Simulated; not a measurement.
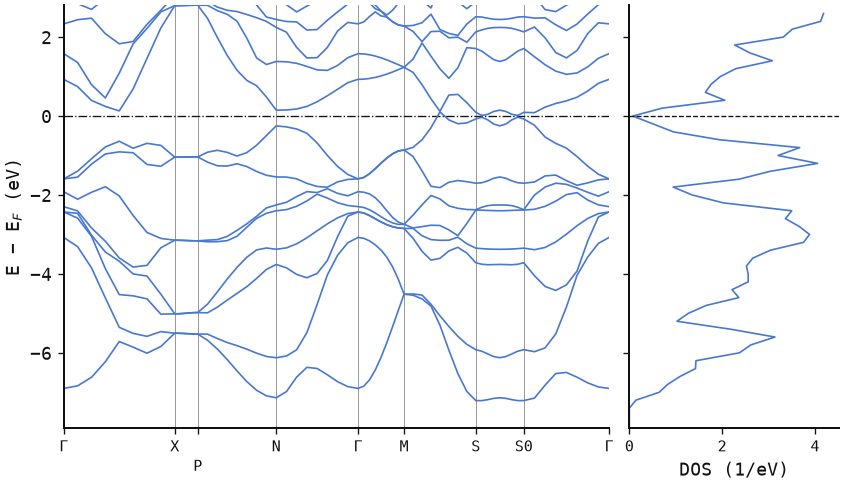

Band structure and density of states. Energies are counted from the Fermi level. The path runs straight from each named point to the next.

Q: Which system does the plot belong to?
A. InP, space group F-43m, 2 atoms in the cell; r2SCAN
B. SnPt, space group P6_3/mmc (No. 194), 4 atoms in the cell; PBE
C. TaAs, space group I4_1md (No. 109), 4 atoms in the cell; LDA

A: C. A metal: bands cross the Fermi level along this path. At X the nearest levels lie 1.04 eV below and 2.80 eV above the Fermi level. A body-centred tetragonal lattice: the path Γ–X–P–N–Γ–M–S–S0–Γ runs through the special points of its Brillouin zone.

Level of theory: DFT, LDA, PAW with the program's default frozen-core files, scalar-relativistic, no spin polarisation, 15×15×15 k mesh, 420 eV cutoff, Fermi-Dirac smearing of 0.08 eV.

The cell is at −8 GPa in this functional. Spin-orbit coupling is left out, which matters for Ta.

Run times: 3 timed runs behind this (inputs of 2 to 4 atoms) needed 21 to 85 s of wall time each, on one thread of Arm Neoverse V1 (where recorded). Some hosts were shared with other jobs. The program was a development build.
